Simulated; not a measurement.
## Pt$_{16}$H: geometry relaxation (part 3 of 3)

The same run, continued: Pt$_{16}$H (slab, 17 atoms in the cell); DFT PBE+D3(BJ), scalar-relativistic, plane waves, PAW, no spin polarisation; cutoff 420 eV, 6×6×1 k-mesh, Gaussian smearing of 0.1 eV. The structure derives from an entry of the Crystallography Open Database. The input holds or restrains some coordinates.

Geometry of the input (Å; fractional positions):
```
5.5559  0.0000  0.0000
-2.7779  4.8115  0.0000
0.0000  0.0000  25.8045
Pt 0.3333  0.1667  0.3294
Pt 0.3333  0.6667  0.3294
Pt 0.8333  0.1667  0.3294
Pt 0.8333  0.6667  0.3294
Pt 0.6667  0.3333  0.4173
Pt 0.6667  0.8333  0.4173
Pt 0.1667  0.3333  0.4173
Pt 0.1667  0.8333  0.4173
Pt -0.0000  0.5000  0.5046
Pt 0.0000  0.0000  0.5046
Pt 0.5000  0.5000  0.5046
Pt 0.5000  0.0000  0.5046
Pt 0.3333  0.6667  0.5935
Pt 0.3333  0.1667  0.5935
Pt 0.8333  0.6667  0.5935
Pt 0.8333  0.1667  0.5935
H  0.0833  0.1667  0.6299
```

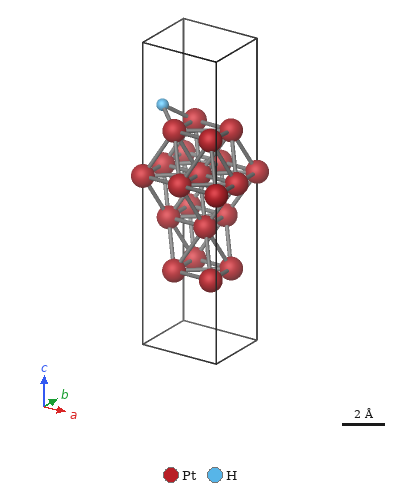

The geometry at step 8 of the log (ball-and-stick view of the cell of the calculation, with the vacuum cut short, seen slightly off an axis).

### Output, continued
```
  k-point 2: bands = ["-93.9451", "-93.9033", "-93.8941", "-93.8904", "-93.8716", "-93.8617", "-93.8588", "-93.8368", "-93.5519", "-93.5423", "-93.5370", "-93.4448", "-93.4344", "-93.4307", "-93.4244", "-93.4161", "-48.3141", "-48.3007", "-48.2862", "-48.2643", "-48.2608", "-48.2523", "-48.2374", "-48.1599", "-48.1450", "-48.1394", "-48.1276", "-48.1111", "-48.1083", "-48.0840", "-48.0627", "-48.0541", "-48.0530", "-48.0370", "-48.0330", "-48.0226", "-48.0013", "-48.0005", "-47.9969", "-47.9874",
      "-47.9518", "-47.9440", "-47.9416", "-47.8853", "-47.8784", "-47.8547", "-47.8486", "-47.8424", "-47.7676", "-47.7214", "-47.7171", "-47.7092", "-47.6750", "-47.6570", "-47.6541", "-47.6103", "-47.5152", "-47.4969", "-47.4877", "-47.4481", "-47.4331", "-47.4286", "-47.4275", "-47.4077", "-4.1795", "-3.4090", "-2.5397", "-2.4012", "-1.8917", "-1.6999", "-1.6437", "-1.6303", "-1.5100", "-1.5036", "-1.4611", "-1.2517", "-1.1338", "-1.1030", "-1.0439", "-0.8772",
      "-0.8155", "-0.6911", "-0.5125", "-0.3601", "-0.1915", "-0.1748", "0.0023", "0.1455", "0.1976", "0.2520", "0.3903", "0.4583", "0.6438", "0.7544", "0.8466", "0.9032", "1.0205", "1.0600", "1.0699", "1.1038", "1.1707", "1.2445", "1.2766", "1.2905", "1.4068", "1.4655", "1.5143", "1.5834", "1.5952", "1.6153", "1.8231", "1.9821", "2.1301", "2.1494", "2.2280", "2.3039", "2.3210", "2.3818", "2.4074", "2.4881",
      "2.5413", "2.5651", "2.6178", "2.7298", "3.0455", "3.1163", "3.1354", "3.2086", "3.3219", "3.3975", "3.4276", "3.4509", "3.5502", "3.5693", "3.6438", "3.7073", "3.8340", "3.9610", "4.0018", "4.1405", "4.1431", "4.1876", "4.2129", "4.5282", "4.5326", "4.5394", "4.6186", "4.8324", "4.8409", "5.2701", "5.7977", "6.4539", "6.4875", "6.7659", "6.9335", "7.4817", "7.6988", "7.9335", "8.0002", "9.6848",
      "9.9188", "10.3524", "10.4349", "10.5957", "10.6916", "10.6954", "11.2761", "11.4449", "11.5872", "11.8268", "12.1032", "12.4186", "12.5156", "12.7653"]
  k-point 12: bands = ["-93.9446", "-93.9019", "-93.8960", "-93.8903", "-93.8690", "-93.8641", "-93.8588", "-93.8371", "-93.5506", "-93.5422", "-93.5383", "-93.4419", "-93.4365", "-93.4313", "-93.4245", "-93.4164", "-48.2909", "-48.2740", "-48.2585", "-48.2419", "-48.2352", "-48.2305", "-48.2150", "-48.1887", "-48.1554", "-48.1419", "-48.1356", "-48.1291", "-48.0977", "-48.0903", "-48.0790", "-48.0694", "-48.0508", "-48.0463", "-48.0315", "-48.0200", "-48.0145", "-48.0105", "-47.9957", "-47.9865",
      "-47.9619", "-47.9550", "-47.9112", "-47.8685", "-47.8671", "-47.8491", "-47.8420", "-47.8061", "-47.7941", "-47.7747", "-47.7260", "-47.7173", "-47.6929", "-47.6691", "-47.6540", "-47.6278", "-47.5120", "-47.4980", "-47.4896", "-47.4438", "-47.4359", "-47.4287", "-47.4282", "-47.4079", "-3.5861", "-3.0482", "-2.5840", "-2.0962", "-1.8618", "-1.7288", "-1.4131", "-1.2585", "-1.2119", "-1.1833", "-1.1125", "-1.0103", "-0.9294", "-0.8032", "-0.7313", "-0.6763",
      "-0.5188", "-0.4283", "-0.2794", "-0.2528", "-0.1712", "-0.0762", "-0.0159", "0.0197", "0.0866", "0.1124", "0.1840", "0.2562", "0.3131", "0.4770", "0.6297", "0.6662", "0.7832", "0.8443", "0.8723", "0.9675", "1.0222", "1.1700", "1.2478", "1.2883", "1.3039", "1.3797", "1.4156", "1.4633", "1.5253", "1.5431", "1.6190", "1.7135", "1.7932", "1.8767", "1.9716", "2.0174", "2.1599", "2.3020", "2.3469", "2.3734",
      "2.4315", "2.4565", "2.6105", "2.6682", "2.7966", "2.8970", "2.9052", "3.0197", "3.0871", "3.1376", "3.2699", "3.3345", "3.3954", "3.4881", "3.6073", "3.6851", "3.7765", "3.8439", "3.9427", "4.0530", "4.0964", "4.1949", "4.3257", "4.3477", "4.3907", "4.4213", "4.6112", "4.6202", "4.7103", "5.1479", "5.2251", "5.3207", "6.2414", "6.5051", "7.3520", "7.9861", "8.3192", "8.5790", "8.8559", "9.6983",
      "9.9016", "10.1158", "10.5739", "10.8510", "11.0206", "11.2578", "11.3871", "11.6854", "11.7641", "11.9947", "12.2408", "12.3371", "12.5261", "12.6338"]
--- Relaxed structure (12 steps of the walk, 12 accepted, 0 SCFs on fresh bases) ---
  F+E_penalty+E_count = -200389.20474229 eV   max|allowed force component| = 2.067e-2 eV/Å
  atoms:
    - { symbol: Pt, position: [0.3333333333499999, 0.16666666670000002, 0.329399325] }
    - { symbol: Pt, position: [0.33333333335000004, 0.6666666667000001, 0.329399325] }
    - { symbol: Pt, position: [0.83333333335, 0.16666666670000002, 0.329399325] }
    - { symbol: Pt, position: [0.8333333333499999, 0.6666666667000001, 0.329399325] }
    - { symbol: Pt, position: [0.6666666666499999, 0.33333333330000003, 0.41729786710000005] }
    - { symbol: Pt, position: [0.66666666665, 0.8333333333000001, 0.41729786710000005] }
    - { symbol: Pt, position: [0.16666666664999996, 0.33333333330000003, 0.41729786710000005] }
    - { symbol: Pt, position: [0.16666666664999996, 0.8333333333000001, 0.41729786710000005] }
    - { symbol: Pt, position: [0.00013764443230421253, 0.49906328849597315, 0.5048462858258527] }
    - { symbol: Pt, position: [0.00017463758672449917, 0.00034927517344906194, 0.504862924128682] }
    - { symbol: Pt, position: [0.4989256440636689, 0.49906328849597315, 0.5048462858258527] }
    - { symbol: Pt, position: [0.4997227718040292, -0.0005544563919415243, 0.505242311860323] }
    - { symbol: Pt, position: [0.33607493272421674, 0.6721498654484335, 0.5953560991917922] }
    - { symbol: Pt, position: [0.33608766213995966, 0.1625415419168643, 0.5954031220565246] }
    - { symbol: Pt, position: [0.8328266185286861, 0.6656532370573723, 0.5930994097228883] }
    - { symbol: Pt, position: [0.8264538797769048, 0.1625415419168643, 0.5954031220565246] }
    - { symbol: H, position: [0.16639147651573724, 0.3327829530314744, 0.6296503174966495] }
```

### Trajectory as extended XYZ (Å, eV, eV/Å), 6 of the 12 frames kept, from step=1 to step=12
```
17
Lattice="5.5559 0.0000 0.0000 -2.7779 4.8115 0.0000 0.0000 0.0000 25.8045" Properties=species:S:1:pos:R:3:forces:R:3 step=1 energy=-200389.05122
Pt    1.3890    0.8019    8.5000    0.0046   0.0181  -0.1878
Pt    0.0000    3.2077    8.5000    0.0000  -0.0177  -0.2011
Pt    4.1669    0.8019    8.5000   -0.0046   0.0181  -0.1878
Pt    2.7779    3.2077    8.5000    0.0000  -0.0272  -0.2558
Pt    2.7779    1.6038   10.7682    0.0000  -0.0099   0.2306
Pt    1.3890    4.0096   10.7682    0.0426  -0.0087   0.0674
Pt    0.0000    1.6038   10.7682    0.0000   0.0125   0.1933
Pt   -1.3890    4.0096   10.7682   -0.0426  -0.0087   0.0674
Pt   -1.3890    2.4058   13.0210   -0.0194   0.0224  -0.1059
Pt    0.0000    0.0000   13.0210    0.0000  -0.0345  -0.2026
Pt    1.3890    2.4058   13.0210    0.0194   0.0224  -0.1059
Pt    2.7779    0.0000   13.0210    0.0000   0.0192   0.0596
Pt    0.0000    3.2077   15.3151    0.0000   0.3581  -0.1513
Pt    1.3890    0.8019   15.3151    0.9870  -0.0555  -0.0592
Pt    2.7779    3.2077   15.3151    0.0000  -0.2844  -0.0652
Pt    4.1669    0.8019   15.3151   -0.9870  -0.0555  -0.0592
H     0.0000    0.8019   16.2551    0.0000   0.0313   0.9628
17
Lattice="5.5559 0.0000 0.0000 -2.7779 4.8115 0.0000 0.0000 0.0000 25.8045" Properties=species:S:1:pos:R:3:forces:R:3 step=3 energy=-200389.15605
Pt    1.3890    0.8019    8.5000    0.0004   0.0249  -0.1821
Pt    0.0000    3.2077    8.5000    0.0000  -0.0229  -0.1988
Pt    4.1669    0.8019    8.5000   -0.0004   0.0249  -0.1821
Pt    2.7779    3.2077    8.5000    0.0000  -0.0349  -0.2661
Pt    2.7779    1.6038   10.7682    0.0000  -0.0327   0.3032
Pt    1.3890    4.0096   10.7682    0.0297   0.0182   0.1425
Pt    0.0000    1.6038   10.7682    0.0000  -0.0005   0.2569
Pt   -1.3890    4.0096   10.7682   -0.0297   0.0182   0.1425
Pt   -1.3879    2.4019   13.0232   -0.0003   0.0064  -0.0224
Pt    0.0000    0.0045   13.0372    0.0000  -0.0089  -0.0264
Pt    1.3879    2.4019   13.0232    0.0003   0.0064  -0.0224
Pt    2.7779    0.0113   13.0419    0.0000   0.0109   0.0060
Pt    0.0000    3.2307   15.3009    0.0000  -0.0247   0.0085
Pt    1.4085    0.7999   15.3870   -0.0303  -0.0242   0.0031
Pt    2.7779    3.1886   15.3100    0.0000   0.0330   0.0021
Pt    4.1473    0.7999   15.3870    0.0303  -0.0242   0.0031
H     0.0000    0.8308   16.4273    0.0000   0.0299   0.0323
17
Lattice="5.5559 0.0000 0.0000 -2.7779 4.8115 0.0000 0.0000 0.0000 25.8045" Properties=species:S:1:pos:R:3:forces:R:3 step=5 energy=-200389.15929
Pt    1.3890    0.8019    8.5000   -0.0002   0.0237  -0.1783
Pt    0.0000    3.2077    8.5000    0.0000  -0.0216  -0.1943
Pt    4.1669    0.8019    8.5000    0.0002   0.0237  -0.1783
Pt    2.7779    3.2077    8.5000    0.0000  -0.0360  -0.2766
Pt    2.7779    1.6038   10.7682    0.0000  -0.0385   0.2955
Pt    1.3890    4.0096   10.7682    0.0182   0.0185   0.1420
Pt    0.0000    1.6038   10.7682    0.0000   0.0015   0.2493
Pt   -1.3890    4.0096   10.7682   -0.0182   0.0185   0.1420
Pt   -1.3875    2.4019   13.0213   -0.0004  -0.0011   0.0012
Pt    0.0000    0.0032   13.0338    0.0000   0.0013   0.0088
Pt    1.3875    2.4019   13.0213    0.0004  -0.0011   0.0012
Pt    2.7779    0.0129   13.0470    0.0000  -0.0080   0.0002
Pt    0.0000    3.2242   15.3032    0.0000   0.0361   0.0253
Pt    1.4048    0.7934   15.3897    0.0141  -0.0187   0.0038
Pt    2.7779    3.1879   15.3072    0.0000   0.0131  -0.0054
Pt    4.1511    0.7934   15.3897   -0.0141  -0.0187   0.0038
H     0.0000    0.9742   16.4346    0.0000   0.0074  -0.0402
17
Lattice="5.5559 0.0000 0.0000 -2.7779 4.8115 0.0000 0.0000 0.0000 25.8045" Properties=species:S:1:pos:R:3:forces:R:3 step=8 energy=-200389.16747
Pt    1.3890    0.8019    8.5000   -0.0049   0.0161  -0.1787
Pt    0.0000    3.2077    8.5000    0.0000  -0.0234  -0.1937
Pt    4.1669    0.8019    8.5000    0.0049   0.0161  -0.1787
Pt    2.7779    3.2077    8.5000    0.0000  -0.0299  -0.2711
Pt    2.7779    1.6038   10.7682    0.0000  -0.0263   0.2634
Pt    1.3890    4.0096   10.7682    0.0133   0.0135   0.1517
Pt    0.0000    1.6038   10.7682    0.0000   0.0049   0.2556
Pt   -1.3890    4.0096   10.7682   -0.0133   0.0135   0.1517
Pt   -1.3870    2.4062   13.0226    0.0017   0.0004   0.0034
Pt    0.0000    0.0074   13.0320    0.0000   0.0025   0.0056
Pt    1.3870    2.4062   13.0226   -0.0017   0.0004   0.0034
Pt    2.7779    0.0132   13.0453    0.0000  -0.0101  -0.0118
Pt    0.0000    3.2383   15.3191    0.0000  -0.0013   0.0462
Pt    1.4098    0.8005   15.3824    0.0378  -0.0225  -0.0201
Pt    2.7779    3.2049   15.3051    0.0000   0.0147  -0.0024
Pt    4.1461    0.8005   15.3824   -0.0378  -0.0225  -0.0201
H     0.0000    1.2279   16.3637    0.0000   0.0539  -0.0046
17
Lattice="5.5559 0.0000 0.0000 -2.7779 4.8115 0.0000 0.0000 0.0000 25.8045" Properties=species:S:1:pos:R:3:forces:R:3 step=10 energy=-200389.20335
Pt    1.3890    0.8019    8.5000   -0.0144   0.0105  -0.1866
Pt    0.0000    3.2077    8.5000    0.0000  -0.0168  -0.1879
Pt    4.1669    0.8019    8.5000    0.0144   0.0105  -0.1866
Pt    2.7779    3.2077    8.5000    0.0000   0.0056  -0.2504
Pt    2.7779    1.6038   10.7682    0.0000  -0.0044   0.1921
Pt    1.3890    4.0096   10.7682    0.0005  -0.0048   0.1940
Pt    0.0000    1.6038   10.7682    0.0000  -0.0088   0.2778
Pt   -1.3890    4.0096   10.7682   -0.0005  -0.0048   0.1940
Pt   -1.3858    2.3995   13.0288   -0.0007  -0.0032   0.0006
Pt    0.0000    0.0007   13.0297    0.0000   0.0037  -0.0097
Pt    1.3858    2.3995   13.0288    0.0007  -0.0032   0.0006
Pt    2.7779   -0.0063   13.0406    0.0000   0.0059  -0.0252
Pt    0.0000    3.2238   15.3702    0.0000   0.0663  -0.0445
Pt    1.4223    0.7773   15.3668   -0.0540  -0.0021  -0.0211
Pt    2.7779    3.2056   15.3052    0.0000  -0.0441   0.0088
Pt    4.1336    0.7773   15.3668    0.0540  -0.0021  -0.0211
H     0.0000    1.5940   16.2291    0.0000  -0.0082   0.0651
17
Lattice="5.5559 0.0000 0.0000 -2.7779 4.8115 0.0000 0.0000 0.0000 25.8045" Properties=species:S:1:pos:R:3:forces:R:3 step=12 energy=-200389.20474
Pt    1.3890    0.8019    8.5000   -0.0149   0.0099  -0.1866
Pt    0.0000    3.2077    8.5000    0.0000  -0.0160  -0.1870
Pt    4.1669    0.8019    8.5000    0.0149   0.0099  -0.1866
Pt    2.7779    3.2077    8.5000    0.0000   0.0014  -0.2520
Pt    2.7779    1.6038   10.7682    0.0000   0.0012   0.1786
Pt    1.3890    4.0096   10.7682    0.0044  -0.0050   0.1792
Pt    0.0000    1.6038   10.7682    0.0000  -0.0038   0.2648
Pt   -1.3890    4.0096   10.7682   -0.0044  -0.0050   0.1792
Pt   -1.3856    2.4013   13.0273   -0.0018   0.0013   0.0005
Pt    0.0000    0.0017   13.0278    0.0000  -0.0019  -0.0001
Pt    1.3856    2.4013   13.0273    0.0018   0.0013   0.0005
Pt    2.7779   -0.0027   13.0375    0.0000   0.0041   0.0130
Pt    0.0000    3.2341   15.3629    0.0000  -0.0120   0.0098
Pt    1.4157    0.7821   15.3641   -0.0138   0.0058   0.0035
Pt    2.7779    3.2028   15.3047    0.0000   0.0051   0.0003
Pt    4.1402    0.7821   15.3641    0.0138   0.0058   0.0035
H     0.0000    1.6012   16.2478    0.0000  -0.0020  -0.0207
```

### Key numbers

```tsv
quantity	value
outcome	converged under the restraints of the input
electrons treated	289
free energy	−200389.2047 eV
work function, top face	5.55 eV
work function, bottom face	5.64 eV
Fermi energy	4.545 eV
gap on the k-point mesh	none (metallic)
final volume	689.82 Å³
work function (upper face)	5.55 eV
largest force (length of the vector) at the end, held atoms and coordinates included	0.265 eV/Å
hardware	4 threads of Intel Xeon (Sapphire Rapids), 64 GiB of memory available, shared host
wall time	6.7 min (CPU time 26 min)
peak memory	3 GiB
```

Warnings of the run: the exchange-correlation potential is rough where the density is thin. Spin–orbit coupling is left out, which matters for Pt.
